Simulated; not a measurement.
# Fermi surface of ScGe (space group Cmcm, No. 63)

The calculation's input:

```yaml
crystal:
  lattice:
    - [2.00484542, -5.05083651, 0.0]
    - [2.00484542, 5.05083651, 0.0]
    - [0.0, 0.0, 3.77495441]
  atoms:
    - { symbol: Sc, position: [0.86300927, 0.13699073, 0.25] }
    - { symbol: Sc, position: [0.13699073, 0.86300927, 0.75] }
    - { symbol: Ge, position: [0.58950717, 0.41049283, 0.25] }
    - { symbol: Ge, position: [0.41049283, 0.58950717, 0.75] }
basis:
  ecutwfc: 420
kpoints:
  mp_grid: { grid: [10, 10, 10] }
hamiltonian:
  xc: pbe
scf:
  occupations: { method: gaussian, width: 0.05 }
output:
  forces: true
  eigenvalues: true
  eigenstates:
    nscf_kmesh: { grid: [20, 20, 18] }
    top_band: c6
    de_dk: true
    localisation: true
  stress: true
checkpoint:
  write: ck
  compress: false
  write_wavefunctions: false
  write_every: 100000
```

Command:

```sh
dft run input.yaml --threads 1 --pin off --max-ram 3072MiB --backend cpu --events-out ev --progress --plain --runs-dir out
```

Computed with DFT PBE, scalar-relativistic, plane waves, PAW; levels and slopes on a dense k mesh at the converged density. No spin polarisation. Mesh 20×20×18, interpolated with the band slopes. Cell and positions as given, without relaxation. The cell comes from a database of computed structures, not from a measurement.

## 1. The sheets

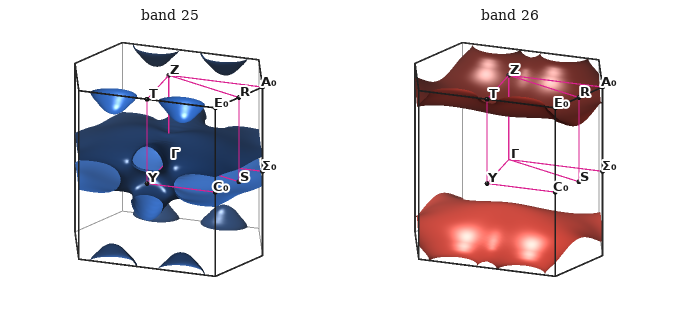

The figure shows the computed Fermi surface of this crystal. Each panel holds one band. The brighter face of a sheet looks towards empty states.

**Describe the Fermi surface sheet by sheet.**

Two bands cross the Fermi level. One further band (24) only grazes it, and is left out of the picture of the sheets.

Band 25: two hole pockets on the E₀–T line (each 0.65 % of the zone) and an open sheet between a filled part that runs through the repeated zones in all directions and an empty one that does so in two.
Band 26: an open sheet between a empty part that runs through the repeated zones in all directions and a filled one that does so in two.
A pocket cut by a face of the zone is counted once with the part on the opposite face.

**How large are the density of states and the plasma frequency?**

The density of states at the Fermi level is 2.0 states/eV per primitive cell. The intraband plasma frequencies along the cartesian axes x, y and z of the cell as given are 2.0, 2.9 and 5.3 eV.

## 2. Cuts and bands

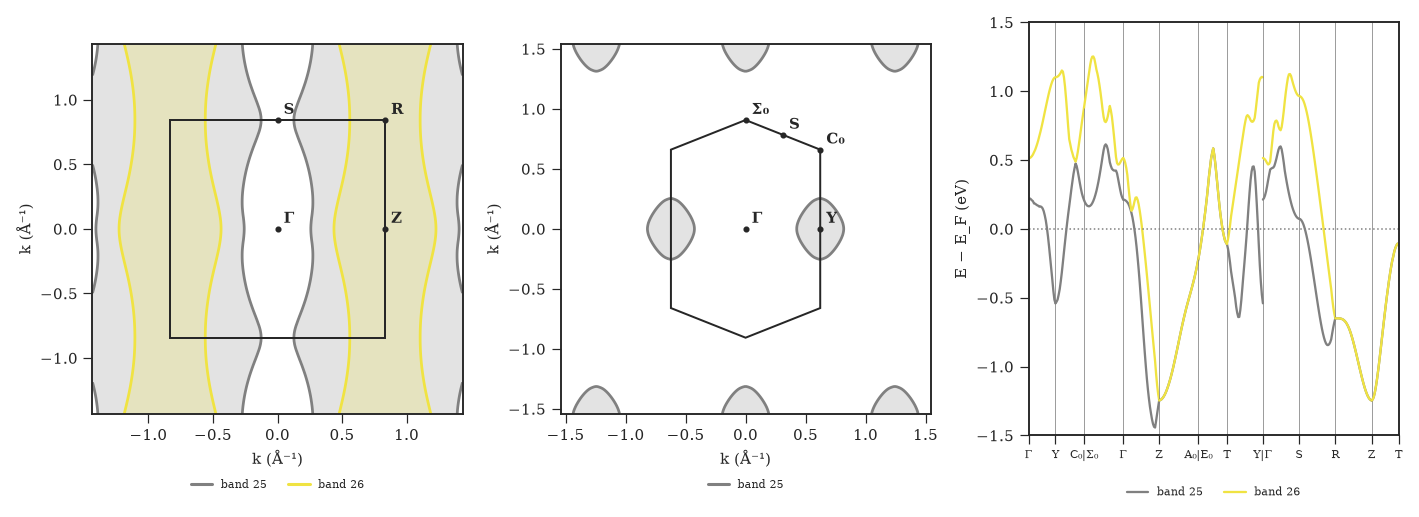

This crystal: cuts through the Fermi surface in the plane through Γ, Z and S and the plane through Γ, Y and S, filled states shaded, and the bands that cross the Fermi level.

**For each band, read its level at the labelled points (eV from the Fermi level).**

```tsv
band	Γ	Y	T	Z	S	R
band 25	+0.21	−0.54	−0.11	−1.25	+0.07	−0.65
band 26	+0.52	+1.10	−0.11	−1.25	+0.96	−0.65
```

Negative values are filled states.

## 3. Speeds

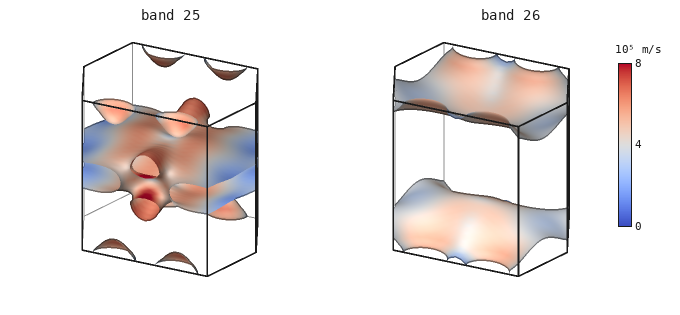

Fermi surface of this crystal, coloured by the Fermi speed.

**How fast are the electrons on each sheet?**

Band 25: 2.4 to 6.7 × 10⁵ m/s over most of the sheet, 4.4 × 10⁵ m/s on average over states. Band 26: 3.3 to 5.4 × 10⁵ m/s over most of the sheet, 4.3 × 10⁵ m/s on average over states.

A band edge lies within 0.03 eV of the Fermi level, so pockets and density of states there aren't settled. Necks and pockets thinner than about two mesh steps aren't resolved, so separate pockets may in truth be joined.

Cost: 110 s on 1 thread of AMD EPYC 7R13 Processor (Zen 3), on a shared host, peak memory 1.5 GiB.
